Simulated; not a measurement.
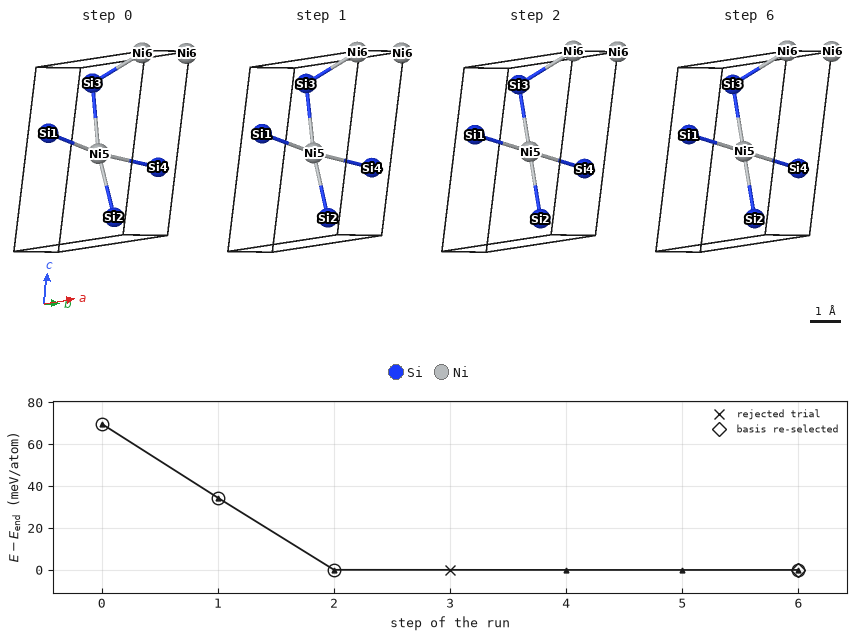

Frames of a relaxation of crystalline Si₂Ni (set up in P1), marked on the history of the run. A ball-and-stick model of the cell of the calculation, seen from a free direction.

Case: all Ni atoms moved 0.2 Å in one direction; relaxed back.

Level of theory: DFT PBEsol, scalar-relativistic, plane waves, PAW.

Input file:
```yaml
crystal:
  lattice:
    - [0.0, -2.6957048553, -2.6957048553]
    - [-2.6957048553, 0.0, -2.6957048553]
    - [2.6957048553, 2.6957048553, -5.3914097106]
  atoms:
    - { symbol: Si, position: [0.1404577906, 0.1207254391, 0.6295933184] }
    - { symbol: Si, position: [0.6404577906, 0.6207254391, 0.1295933184] }
    - { symbol: Si, position: [0.3904577906, 0.3707254391, 0.8795933184] }
    - { symbol: Si, position: [0.8904577906, 0.8707254391, 0.3795933184] }
    - { symbol: Ni, position: [0.4690844188, 0.5085491219, 0.4908133633] }
    - { symbol: Ni, position: [-0.0309155812, 1.0085491219, -0.0091866367] }
basis:
  ecutwfc: 420
kpoints:
  mp_grid: { grid: [12, 12, 10] }
hamiltonian:
  xc: pbesol
scf:
  occupations: { method: gaussian, width: 0.15 }
output:
  forces: true
  stress: true
  eigenvalues: true
relax:
  adjacent_minimum: "off"
  f_tol: 0.01
  max_steps: 80
  cell: { stress_tol: 0.1 }
```

Run as
```bash
dft run input.yaml --threads 2 --pin off --max-ram 5120MiB --backend cpu --events-out ev --progress --plain --runs-dir out
```

> What happens along the run?

The largest moves relative to the cell, 0.13 Å, are those of Ni5 and Ni6. Ni5 goes along [3 −1 1]. By element the largest moves are Ni 0.13 Å, Si 0.07 Å. The volume changes by −0.1 %, with a 3.812 → 3.811 Å (0.0 %), b 3.812 → 3.813 Å (0.0 %), c 6.603 → 6.597 Å (−0.1 %). Near-neighbour distances that change, for instance: Si1–Ni5 2.523 → 2.334 Å, Si3–Ni6 2.148 → 2.334 Å, Si3–Ni6 (another image) 2.445 → 2.334 Å, Si1–Ni5 (another image) 2.237 → 2.334 Å. Bond angles that change, for instance: Ni6–Si3–Ni6 116.2° → 109.5°, Ni5–Si2–Ni6 116.1° → 109.4°, Ni6–Si2–Ni6 103.0° → 109.5°. Within 0.06 Å the space group is Cm at the start and Fm-3m at the end; at a tighter tolerance small leftover displacements or strains of the cell lower it. Over 4 accepted moves (6 points after the start) the energy falls by 69.8 meV per atom. Largest force component: 1.7 eV/Å at the start, 0.0041 eV/Å at the end. Pressure: 2.71 GPa at the start and −0.01 GPa at the end. The line search rejected the trial step at point 3 of the run, counted from 0. The SCF was repeated once at an unchanged geometry on a basis and grid sized afresh for the cell, which shifted the energy by less than 0.05 meV per atom at most. From step 0 to 1: Ni atoms move most (0.04 Å), volume +0.2 %, energy −35.3 meV per atom. From step 1 to 2: Ni atoms move most (0.09 Å), volume −0.5 %, energy −34.4 meV per atom. From step 2 to 6: volume +0.3 %, energy −0.1 meV per atom.

Limits of the set-up: an element that often carries a moment was run without spin polarisation.

The PBEsol cell relaxation behind this (6 atoms in its input) took 5 min (wall time) on 2 threads of Intel Xeon 6975P-C (Granite Rapids), with a peak memory of 1.6 GiB. The host was shared, and the program was a development build.
